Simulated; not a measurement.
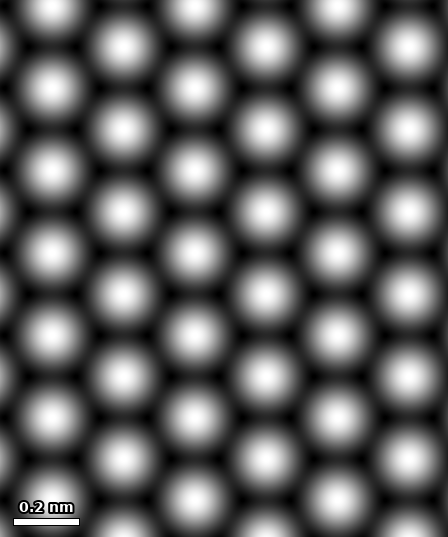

Dark-field STEM-like image of W (Im-3m, No. 229). The image is simulated as a sum over atoms of Z^1.7, blurred by a 1.30 Å probe (no channelling). The probe carries 15 % of its weight in a tail 2.5 times as wide. The display is stretched by a gamma of 0.65; percentages refer to the linear signal. Atomic positions: coordinates from a relaxation with DFT PBEsol, scalar-relativistic, plane waves, PAW.

```
CELL_PARAMETERS angstrom
3.15415 0.00000 0.00000
0.00000 3.15415 0.00000
0.00000 0.00000 3.15415
ATOMIC_POSITIONS crystal
W 0.00000 0.00000 0.00000
W 0.50000 0.50000 0.50000
```

Which beam direction gives this image, [221], [111], [210] or [001]? (Directions equivalent by symmetry count as one.)

[111]. The projected cells are 0.74 × 2.23 Å, 90° for [221]; 2.58 × 2.58 Å, 120° for [111]; 1.41 × 1.73 Å, 114° for [210]; 2.23 × 2.23 Å, 90° for [001], and the image repeats as the [111] one does.

The PBEsol cell relaxation behind this took 15 s on one thread (processor not recorded). The program was a development build.
